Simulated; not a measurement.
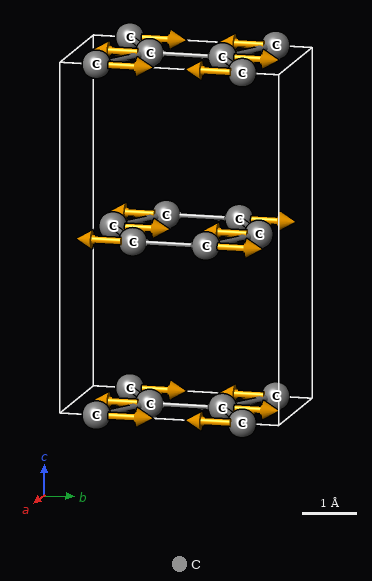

One vibrational mode of solid C at the zone centre. The orange arrows give the relative displacements of the atoms. A ball-and-stick model of the conventional cell (4 times the calculation's cell), seen slightly off an axis. Lengths and directions refer to the drawn axes.

Computed with DFT LDA, scalar-relativistic, plane waves, PAW. (plane-wave cutoff 420 eV; k-point mesh 18 × 18 × 18; occupations gaussian; smearing width 0.02 eV; no spin polarisation)

Frequencies are those without the non-analytic (LO–TO) term.

**Give the symmetry, activity and frequency of this mode.**

This is the A_g mode at 1615 cm⁻¹, the highest optical level, Raman-active by symmetry. All motion is along b; atoms of one kind move against one another, with no net shift of their sublattice; it stretches short C–C bonds (1.41 Å).

Limits of the set-up: without a dispersion correction the spacing of layers or molecules that only dispersion holds together is unreliable.

Cost: the LDA phonon run behind this took 38 s (wall time) on one thread of Intel Xeon Platinum 8488C (Sapphire Rapids), with a peak memory of 0.65 GiB. The host was shared with other jobs. The program was a development build.
